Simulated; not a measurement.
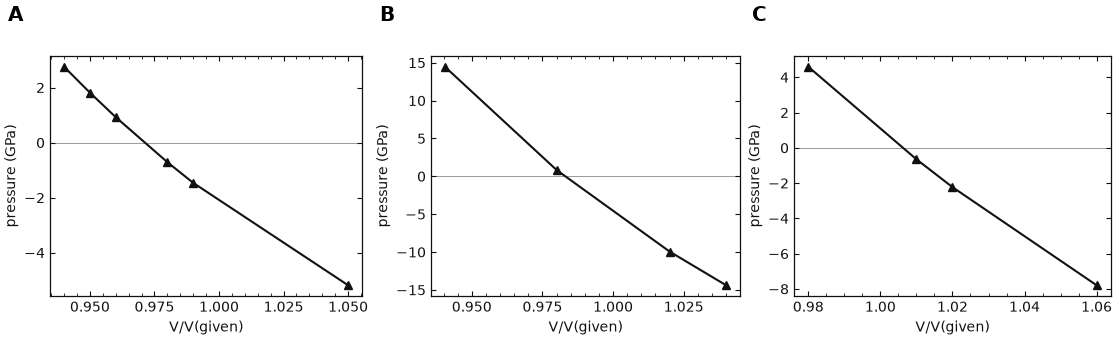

Each panel shows the pressure against V/V(given) for one of these solids: Rh, Fm-3m (No. 225), 13.8 Å³/atom; SiO₂, I-42d (No. 122), 14.1 Å³/atom; ZnS, F-43m (No. 216), 19.8 Å³/atom.

How it was computed, with an electronic-structure code: periodic Kohn-Sham DFT of a crystal at fixed atoms, scaled to the stated factor times the given cell; pressure positive in compression. Level: PBEsol.

> Match the panels to the solids.

A is ZnS (pressure from −5.181 GPa to 2.753 GPa); B is Rh (pressure from −14.4 GPa to 14.5 GPa); C is SiO₂ (pressure from −7.8 GPa to 4.6 GPa).

For SiO₂, limits of the calculation: the atomic fractions, and in a volume scan the shape, are frozen while scaling, which makes layered, chain and framework solids too stiff.

Cost: 14 timed runs behind this took 6.2 to 24 s of wall time each (median 7.4 s), on 1 to 2 threads of Arm Neoverse V1 or Arm Neoverse V2. The hosts were shared, so the times are rough. The program was a development build.
